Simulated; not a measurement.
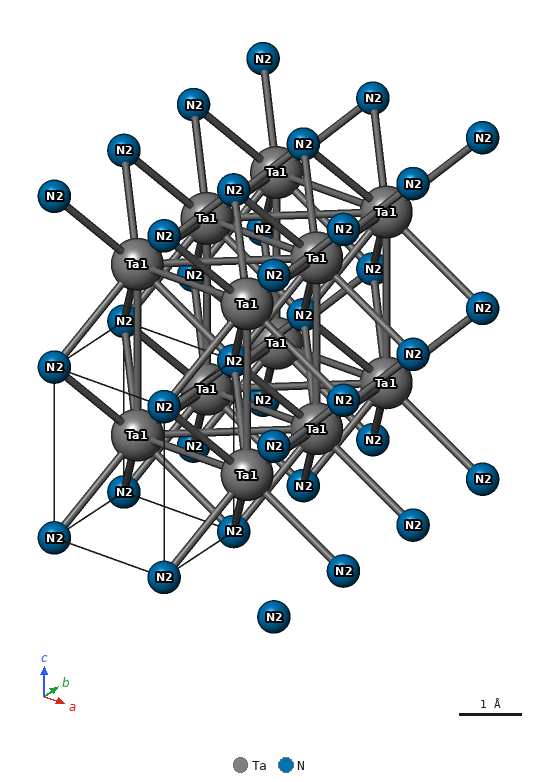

**Figure 1.** The input geometry (ball-and-stick view of the cell of the calculation, repeated 2 × 3 × 2, seen slightly off an axis; atoms are numbered from 1 in the order of the input). Near neighbours in the crystal (not all of them lie inside the picture): Ta has 6 N at 2.24 Å and 8 Ta at 2.90 to 2.95 Å; N has 6 Ta at 2.24 Å.

# Band-structure calculation of TaN

TaN (2 atoms in the cell), computed with DFT PBEsol, scalar-relativistic, plane waves, PAW, no spin polarisation.

The structure derives from an entry of the Crystallography Open Database. Figures and captions count atoms from 1; the log counts them from 0 in places.

**What the program printed**
```
scf.n_extra_bands = 6 over 9 filled bands (N_el = 18.0): the run solves 15 bands
Engine: dft, aarch64-unknown-linux-gnu
Pseudopotentials: kind: paw
Pseudopotential: Ta, paw, valence charge 13, recommended cutoff 420 eV (normal), Ta.paw
Pseudopotential: N, paw, valence charge 5, recommended cutoff 420 eV (normal), N.paw
Functional definition: PBEsol
  exchange = pbesol_x
  correlation = pbesol_c
Crystal: 2 atoms, lattice volume = 21.842 Å³
Basis set: ecut = 420 eV, 405 PW (Γ), exchange–correlation on 40×40×40 points (8 copies of the dense FFT grid, shifted against one another)
Bands: 15, of which v1, the nominal top of the filled ones, is band 9 counted from 1 (8 counted from 0)
Symmetry: 12 space group operations
Space group: P-6m2 (ITA 187), of the structure as read, at distance tolerance 2.8e-5 Å
k-points: 296 of 4536 (time reversal used)
Non-local potential: Ta, projectors of the file, l = 0: 3, l = 1: 2, l = 2: 2, l = 3: 1
Non-local potential: N, projectors of the file, l = 0: 2, l = 1: 2, l = 2: 1
PAW form: soft (Blöchl's): semilocal exchange-correlation on the pseudo side does not see the compensation charge
PAW frozen core: Ta, regenerated for the run's functional, and the local potential with it (the file was generated under x = pbe(κ = 0.804, μ = 0.2195149727645171), c = pbe(β = 0.06672455060314922))
PAW frozen core: N, regenerated for the run's functional, and the local potential with it (the file was generated under x = pbe(κ = 0.804, μ = 0.2195149727645171), c = pbe(β = 0.06672455060314922))
PAW one-centre angular grid: Ta, 590 points (default); XC on 64 Gauss nodes
PAW one-centre angular grid: N, 110 points (default); XC on 64 Gauss nodes
Initial density: superposition of atomic densities (neutral atoms: chi_scale 0, normalization atom), corrected by the library's trained network
Initial wavefunctions: pseudopotential atomic-orbital guess
Functional: x = pbesol(κ = 0.804, μ = 0.12345679012345678), c = pbesol(β = 0.046)
SCF iter   1: F=—  HF=-10187.639295 eV  |F-HF|=—  |Δ(HF+E_count)|=         —  Δρ=1.69e-2  dr2=5.91e-2  ethr=1.77e-3  ⟨swp⟩=5.5  Hψ=24001  notcnv=0
preconditioner: auto → none  [metal: Δε(μ)=0.066 eV  Ē_g=12.957 eV  σ=0.100 eV  W_gap=0.36  n_scr=8 (ndim 8)  ℏωp=25.1 eV  f_vac=0.000  D(μ)=0.06/eV (n_scr^D=0)  sad-step TF]
SCF iter   2: F=—  HF=-10187.632700 eV  |F-HF|=—  |Δ(HF+E_count)|=   6.59e-3  Δρ=1.07e-2  dr2=2.79e-2  ethr=3.28e-4  ⟨swp⟩=1.0  Hψ=6808  notcnv=0  defer=1
SCF iter   3: F=—  HF=-10187.626646 eV  |F-HF|=—  |Δ(HF+E_count)|=   6.05e-3  Δρ=1.23e-3  dr2=2.50e-4  ethr=1.55e-4  ⟨swp⟩=2.1  Hψ=5328  notcnv=0  defer=1
SCF iter   4: F=—  HF=-10187.626549 eV  |F-HF|=—  |Δ(HF+E_count)|=   9.74e-5  Δρ=1.85e-4  dr2=7.64e-6  ethr=1.39e-6  ⟨swp⟩=2.2  Hψ=5695  notcnv=0  defer=1
SCF iter   5: F=—  HF=-10187.626561 eV  |F-HF|=—  |Δ(HF+E_count)|=   1.17e-5  Δρ=2.14e-5  dr2=4.38e-8  ethr=4.24e-8  ⟨swp⟩=2.2  Hψ=6114  notcnv=0  defer=1
SCF iter   6: F=-10187.626561 eV  HF=-10187.626561 eV  |F-HF|=4.87e-10  |Δ(HF+E_count)|=   1.11e-8  Δρ=3.31e-6  dr2=5.39e-10  ethr=2.43e-10  ⟨swp⟩=9.8  Hψ=28098  notcnv=0
SCF 1 converged in 6 iterations: F = -10187.626561 eV  dr2 = 5.39e-10
  greatest PAW one-centre occupation: 1.000 electrons in one spin orbital (limit 2), on the Ta atom at site 0 (counted from 0), in its partial waves of l = 0
```

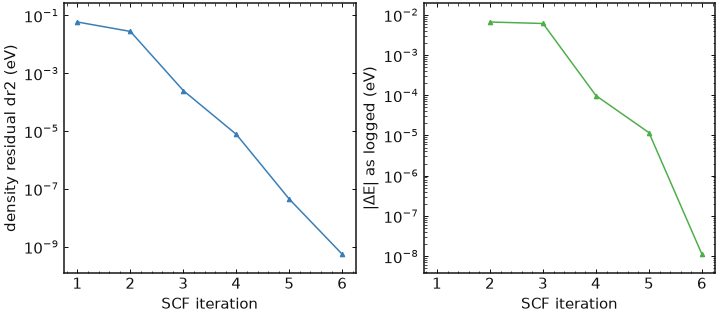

**Figure 2.** Convergence of the self-consistent field: density residual dr2 and size of the energy change against the SCF iteration. The residual falls at every step.

```
NSCF: frozen V_eff on 129 k-points
NSCF: frozen V_eff on 825 k-points
SCF converged after 6 iterations
Free energy (F): -10187.626561 eV
Harris-Foulkes:  -10187.626561 eV  (|F-HF|=4.87e-10)
Internal energy: -10187.626303 eV  (E = F + TS)
E sigma→0 (E₀):  -10187.626432 eV
Entropy (-TS):   -0.000258 eV (-0.129 meV/atom)
Fermi energy:    19.759340 eV
--- Per-component energies (eV) ---
  E_band       = -59.511882
  E_kinetic    = 497.799774
  E_local      = -613.573681  (includes V_loc(G=0)·N_el)
  E_nonlocal   = 62.276296
  E_hartree    = 204.974126
  E_xc         = -277.585815
  E_vxc        = -281.254565  (∫ρ·V_xc dr)
  E_paw        = -8395.147080  (= ΣΔE_a)
  E_vpaw       = -134.708265  (= ΣTr[D̂ρ^β])
  E_aug_tail   = 0.000200  (compensation charges beyond the density's cutoff)
  E_ewald      = -1666.611869
  E_core_change = 0.241745  (= ΣΔE_core)
  E_smearing   = -0.000258  (= −TS)
  E_closure    = 0.000000  (closes the sum)
  Σ components = -10187.626561   (vs F -10187.626561, Δ=0.00e0)
--- Forces (eV/Å), atoms counted from 1 ---
  atom   1  Ta     0.00000000    -0.00000000     0.00000000
  atom   2  N      0.00000000    -0.00000000     0.00000000
  max |Σ_I F_I| component: 2.96e-16 eV/Å
--- Stress (GPa, compression-positive) ---
       -8.890169       0.000000      -0.000000
        0.000000      -8.890169       0.000000
       -0.000000       0.000000     -10.254524
  P = ⅓ Tr σ = -9.3450 GPa (-93.450 kbar)
--- Band table (eV; the first three rows and the last of 296) ---
  k-point 0: bands = ["-48.6423", "-14.9937", "-14.7349", "-14.7349", "2.1666", "15.2775", "15.2775", "15.6195", "16.8706", "21.8868", "23.3010", "23.3010", "23.6898", "23.6898", "32.5436"]
  k-point 1: bands = ["-48.6399", "-15.0409", "-14.7312", "-14.7312", "2.2702", "15.1990", "15.3193", "15.3193", "17.2190", "22.0785", "22.5820", "22.5820", "24.2260", "24.2260", "32.7582"]
  k-point 2: bands = ["-48.6333", "-15.1711", "-14.7205", "-14.7205", "2.5673", "14.3410", "15.4378", "15.4378", "17.9426", "21.6844", "21.6844", "22.5818", "24.5717", "24.5717", "33.3271"]
  k-point 295: bands = ["-48.5153", "-15.5958", "-15.3301", "-15.2633", "4.2051", "11.6456", "13.2638", "15.8945", "19.4101", "24.1272", "24.7398", "26.3826", "27.2199", "28.8661", "31.2266"]
--- Löwdin populations: 2 sites ---
  site symbol       q [e]
     0     Ta     12.2437
     1      N      5.6656
  spilling = 0.005035 (of n_electrons = 18.000000)
--- Bader charges: 2 sites ---
  site symbol  charge [e]  shift [e]
     0     Ta      1.5788     0.0022
     1      N     -1.5788     0.0022
  estimated error of the sums over rays = 4.2e-4 e
```

**File bader_charges.tsv**
```
# site	symbol	x_ang	y_ang	z_ang	partial_charge_e	electrons	volume_ang3	relative_density_drop	shared_charge_e	partial_wave_shift_e
# quadrature_error_electrons = 4.2e-4
0	Ta	0.0000	1.7033	1.4489	1.57878	71.42122	11.89	-	1.57878	0.00221
1	N	0.0000	0.0000	0.0000	-1.57878	8.57878	9.95	-	-1.57878	0.00221
```

**File populations.tsv**
```
# site	symbol	l	j	q
# orbitals = lowdin
# n_electrons = 18.000000
# spilling = 0.005035
0	Ta	0_5S	-	1.949778
0	Ta	0_6S	-	0.548693
0	Ta	1_5P	-	5.984011
0	Ta	2_5D	-	3.761253
1	N	0_2S	-	1.483973
1	N	1_2P	-	4.181663
```

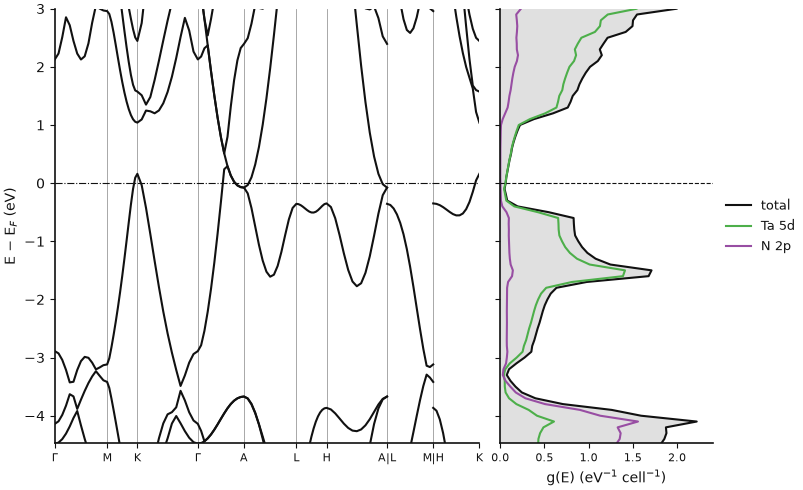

**Figure 3.** Band structure along Γ–M–K–Γ–A–L–H–A|L–M|H–K and density of states (projected on Löwdin-orthogonalised atomic shells), with energies from the Fermi level. Bands cross the Fermi level: a metal at this level of theory.

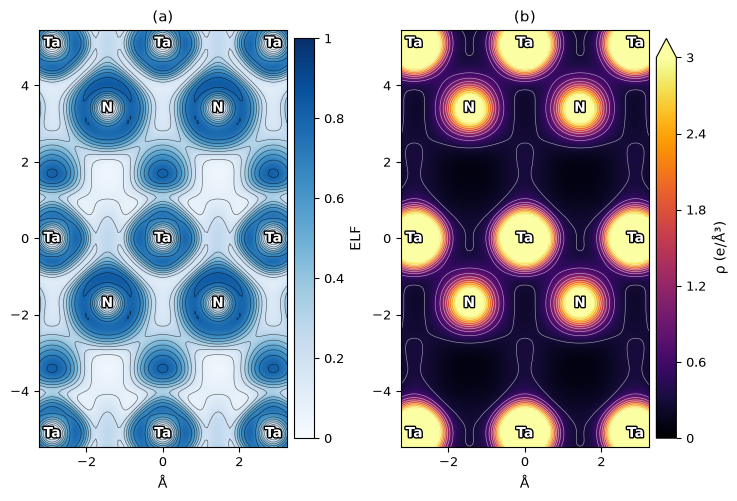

**Figure 4.** (a) electron localisation function; (b) valence pseudo-density on the (110) plane of the conventional cell. Atoms in the plane: Ta and N. Ta–N (2.24 Å): ρ at the midpoint is about 0.53 e/Å³; the ELF is about 0.20 at the midpoint (no shared pair; the contact is polar). Ta–Ta (2.90 Å): ρ at the midpoint is about 0.29 e/Å³; the ELF is about 0.25 at the midpoint; no localised pair between them. Away from the nuclei the density in this plane falls to 0.09 e/Å³ at its lowest. The strong features right at Ta lie inside the PAW spheres (semicore, d or f shells) and say nothing about bonding. The fields are those of the smooth PAW valence density.

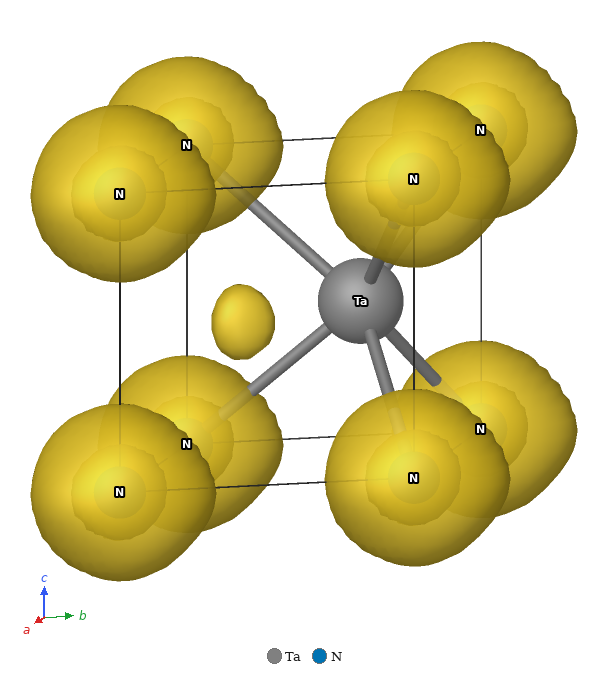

**Figure 5.** Isosurface of the ELF at 0.7 (yellow), seen slightly off an axis. Core shells and regions of very low density are left out. Sticks mark near contacts. The outline is the cell set on symmetry axes. Along the contacts the grid gives the following. Ta–N (2.24 Å): the ELF is about 0.20 at the midpoint (no shared pair; the contact is polar). Ta–Ta (2.90 Å): the ELF is about 0.25 at the midpoint (no localised pair between them).

This output came from the following input.

**Input**
```yaml
crystal:
  lattice:
    - [2.9501846799, 0.0, 0.0]
    - [-1.4750923399, 2.5549348786, 0.0]
    - [0.0, 0.0, 2.8977716016]
  atoms:
    - { symbol: Ta, position: [0.3333333333, 0.6666666667, 0.5] }
    - { symbol: "N", position: [0.0, 0.0, 0.0] }
basis:
  ecutwfc: 420
kpoints:
  mp_grid: { grid: [18, 18, 14] }
  band_path:
    path:
      - [[0.0, 0.0, 0.0], [0.5, 0.0, 0.0], [0.33333333, 0.33333333, 0.0], [0.0, 0.0, 0.0], [0.0, 0.0, 0.5], [0.5, 0.0, 0.5], [0.33333333, 0.33333333, 0.5], [0.0, 0.0, 0.5]]
      - [[0.5, 0.0, 0.5], [0.5, 0.0, 0.0]]
      - [[0.33333333, 0.33333333, 0.5], [0.33333333, 0.33333333, 0.0]]
    npoints: 14
hamiltonian:
  xc: pbesol
scf:
  occupations: { method: gaussian, width: 0.1 }
  n_extra_bands: 6
output:
  forces: true
  stress: true
  eigenvalues: true
  populations: true
  dos: { projected: true, de: 0.02, nscf_kmesh: { grid: [27, 27, 21] } }
  bader: true
  write_density: true
  write_potential: true
  elf: true
  volumetric_format: npy
```

Command:
```bash
dft run input.yaml --threads 1 --pin off --max-ram 2560MiB --backend cpu --events-out ev --progress --plain --runs-dir out
```

**Results in brief**

- outcome: converged
- space group (tolerance 0.01 Å): P-6m2 (187)
- electrons treated: 18
- free energy: −10187.6266 eV
- Fermi energy: 19.759 eV
- gap on the k-point mesh: none (metallic)
- pressure: −9.34 GPa
- largest force (length of the vector): under 0.001 eV/Å
- hardware: 1 thread of Arm Neoverse V2, 24 GiB of memory available, shared host
- wall time: 38 s
- peak memory: 0.41 GiB

**Remarks**

Spin–orbit coupling is left out, which matters for Ta. The cell is under a tension of 9.3 GPa at this level, so it is not at its volume of zero pressure.
